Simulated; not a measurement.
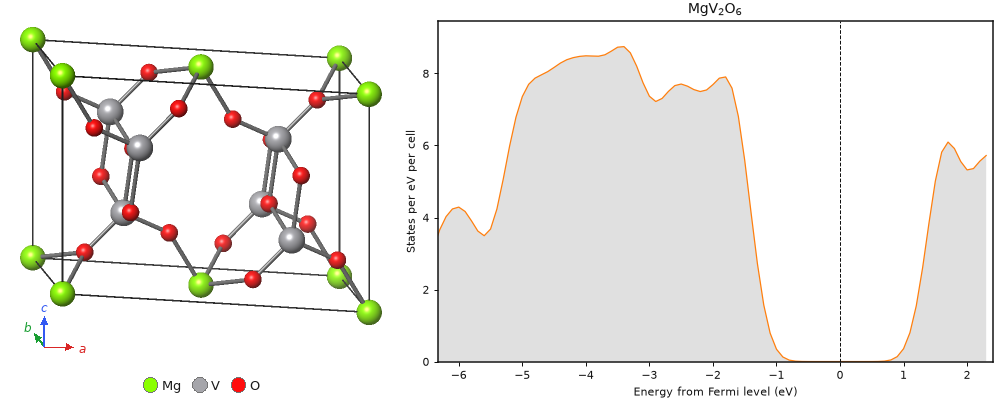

Density of states, beside the structure. Energies are counted from the Fermi level. The DOS curve is built from the levels of the k mesh with Gaussians 0.55 eV wide, which also blur the band edges; ripples of that width can come from the mesh.

The input:

```
crystal:
  lattice:
    - [4.8334042004, -1.7304690613, 0.5697532002]
    - [4.8334042004, 1.7304690613, 0.5697532002]
    - [-1.8533969881, 0.0, 6.744719406]
  atoms:
    - { symbol: Mg, position: [0.0, 0.0, 0.0] }
    - { symbol: V, position: [0.7477772695, 0.7477772695, 0.3097104892] }
    - { symbol: V, position: [0.2522227305, 0.2522227305, 0.6902895108] }
    - { symbol: O, position: [0.8965176227, 0.8965176227, 0.2305016887] }
    - { symbol: O, position: [0.1034823773, 0.1034823773, 0.7694983113] }
    - { symbol: O, position: [0.7781123222, 0.7781123222, 0.6080026298] }
    - { symbol: O, position: [0.2218876778, 0.2218876778, 0.3919973702] }
    - { symbol: O, position: [0.6208631132, 0.6208631132, 0.1185464608] }
    - { symbol: O, position: [0.3791368868, 0.3791368868, 0.8814535392] }
kpoints:
  mp_grid: { grid: [8, 8, 4] }
  band_path:
    path:
      - [[0.0, 0.0, 0.0], [-0.2823360484262, 0.2823360484262, 4.841520023963e-18]]
      - [[-0.7176639515738, -0.2823360484262, 7.344184946282e-17], [-0.5, -0.5, 7.344184946282e-17], [0.0, 0.0, 0.0], [-0.5, -0.5, 0.5], [-0.724425610354, -0.275574389646, 0.5]]
      - [[-0.275574389646, 0.275574389646, 0.5], [4.773399568067e-18, 4.773399568067e-18, 0.5], [0.0, 0.0, 0.0]]
      - [[-0.5, 2.655211728149e-19, 0.5], [0.0, 0.0, 0.0], [-0.5, 2.120051505729e-17, 3.672092473141e-17]]
    npoints: 10
hamiltonian:
  xc: pbe
scf:
  occupations: { method: fermi_dirac, width: 0.02 }
  n_extra_bands: 6
output:
  forces: true
  stress: true
  eigenvalues: true
  write_density: true
  write_potential: true
  elf: true
  volumetric_format: npy
```

System: MgV₂O₆, space group C2/m, 9 atoms in the primitive cell, relaxed with r2SCAN.

PBE, built-in PAW set, no spin polarisation, no spin-orbit coupling, 8×8×4 k mesh, 420 eV cutoff, Fermi-Dirac smearing of 0.02 eV.

### Is there a gap at the Fermi level, and how wide?

There is a gap; over the k points computed it is 2.66 eV (indirect; the smallest direct gap on the k mesh is 2.80 eV).

LDA, GGA and most meta-GGA functionals understate gaps. The cell is at 4 GPa in this functional.

Run time: the PBE band structure behind this (9 atoms in its input) needed 10 s (wall time) on 4 threads of Intel Xeon Platinum 8488C (Sapphire Rapids), with a peak memory of 0.71 GiB. The command was `dft run input.yaml --threads 4 --pin off --max-ram 7372MiB --backend cpu --events-out ev --progress --plain --runs-dir out`. The host was shared, so the time is rough. The program was a development build.
